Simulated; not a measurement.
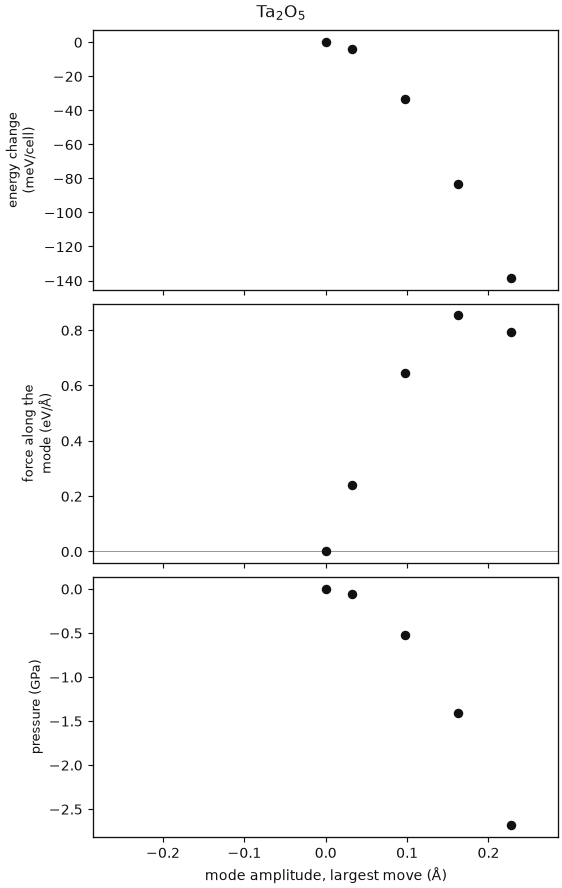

The plot gives the computed energy change, force along the mode and pressure against mode amplitude for Ta₂O₅, space group I4/mmm (No. 139).

The given structure:
```
CELL_PARAMETERS angstrom
-2.62037 2.62037 4.79144
2.62037 -2.62037 4.79144
2.62037 2.62037 -4.79144
ATOMIC_POSITIONS crystal
Ta 0.19664 0.19664 0.00000
Ta 0.80336 0.80336 0.00000
O 0.00000 0.00000 0.00000
O 0.50000 0.00000 0.00000
O 0.00000 0.50000 0.00000
O 0.00000 0.00000 0.50000
O 0.50000 0.50000 0.50000
```

Displacement pattern for amplitude 1 (x, y, z for each atom, in the order of the cell):
```tsv
atom	x	y	z
Ta1	0.00	0.00	0.00
Ta2	0.00	0.00	0.00
O3	0.00	0.00	0.00
O4	-0.26	0.26	-0.93
O5	0.26	-0.26	-0.93
O6	0.26	0.26	0.93
O7	-0.26	-0.26	0.93
```

Method: a normal mode of the cell frozen into a crystal at growing amplitude, by plane-wave density functional theory with PAW datasets, free energies less that of the undisturbed cell, pressure positive in compression; scalar-relativistic. Level: PBEsol, no spin polarisation.

- wave cutoff: 420 eV
- k mesh: 8×8×8
- occupations: Gaussian
- smearing width: 0.05 eV
- k shift: (0, 0, 0) (mesh steps)
- start: relaxed

The points at mode amplitude −0.195, −0.065, 0.13 and 0.26 follow from computed ones by symmetry.

The points at mode amplitude −0.2600 Å, −0.1950 Å, −0.1300 Å, −0.0650 Å, 0.0650 Å, 0.1300 Å, 0.1950 Å and 0.2600 Å are left out of the plot. What values does the calculation give there?

```csv
"mode amplitude, largest move (Å)",energy change (meV/cell),force along the mode (eV/Å),pressure (GPa)
-0.2600,-162.2,-0.65,-3.433
-0.1950,-111.5,-0.86,-2.003
-0.1300,-56.8,-0.78,-0.917
-0.0650,-15.4,-0.46,-0.233
0.0650,-15.4,0.46,-0.233
0.1300,-56.8,0.78,-0.917
0.1950,-111.5,0.86,-2.003
0.2600,-162.2,0.65,-3.433
```

Timing: 9 of the runs behind this (PBEsol single point; inputs of 7 atoms) took 12 to 20 s of wall time each (median 12 s), on 2 threads of Arm Neoverse N1 or Arm Neoverse V2. Launch command: `dft run input.yaml --threads 2 --pin off --max-ram 5120MiB --backend cpu --events-out ev --progress --plain --runs-dir out`. The hosts were shared with other jobs. The program was a development build.
